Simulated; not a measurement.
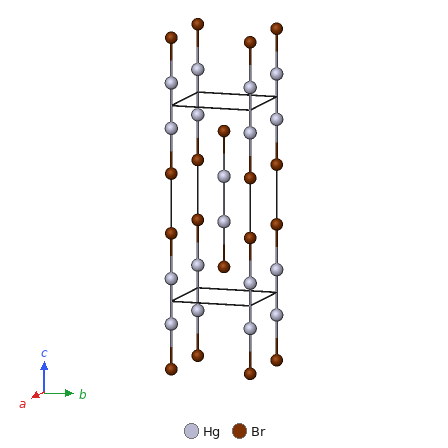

System: HgBr, space group I4/mmm (No. 139). The picture shows the conventional cell.

The given structure:
```xyz
4
Lattice="-2.3300 2.3300 5.5600 2.3300 -2.3300 5.5600 2.3300 2.3300 -5.5600" Properties=species:S:1:pos:R:3 pbc="T T T"
Hg    0.0000    0.0000    9.8301
Hg    0.0000    0.0000    1.2899
Br    0.0000    0.0000    7.2614
Br    0.0000    0.0000    3.8586
```

Method: plane-wave DFT, no spin polarisation; energies at scaled volumes of the given cell, shape and fractions fixed, counted from the fit's minimum, third-order Birch-Murnaghan fit. Level: PBEsol.

| setting | value |
| --- | --- |
| k mesh | 8×8×8 |
| occupations | Fermi–Dirac |
| smearing width | 0.05 eV |
| potentials | built-in PAW |
| wave cutoff | 420 eV |
| density cutoff | 1680 eV |

What does the calculation give for the energy and pressure against volume? The volume takes the values 28.37, 28.98, 29.58, 30.18, 30.79, 31.39, 32.00 Å³/atom.

A third-order Birch–Murnaghan fit gives V0 = 29.90 Å³/atom, B0 = 39.6 GPa and B′ = 5.4. The energy is 10.80 meV/atom at volume 28.37 Å³/atom and 15.66 meV/atom at 32.00 Å³/atom; the lowest computed point is at volume 30.18 Å³/atom (0.32 meV/atom). The pressure falls from 2.39 GPa at volume 28.37 Å³/atom to −2.23 GPa at 32.00 Å³/atom, and changes sign near 29.91 Å³/atom.

| volume (Å³/atom) | energy (meV/atom) | pressure (GPa) |
| --- | --- | --- |
| 28.37 | 10.80 | 2.39 |
| 28.98 | 3.78 | 1.35 |
| 29.58 | 0.44 | 0.44 |
| 30.18 | 0.32 | −0.36 |
| 30.79 | 3.04 | −1.07 |
| 31.39 | 8.26 | −1.69 |
| 32.00 | 15.66 | −2.23 |

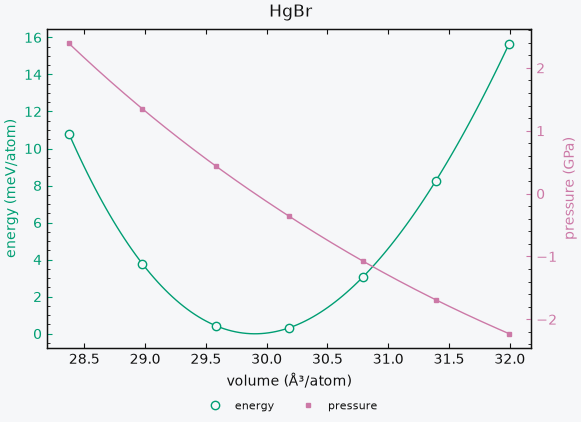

Caveats: spin-orbit coupling left out, heavy elements; the atomic fractions, and in a volume scan the shape, are frozen while scaling, which makes layered, chain and framework solids too stiff.

Run time: the PBEsol equation of state behind this (4 atoms in its input) took 46 s on 2 threads of Arm Neoverse V1. The host was shared with other jobs. The program was a development build.
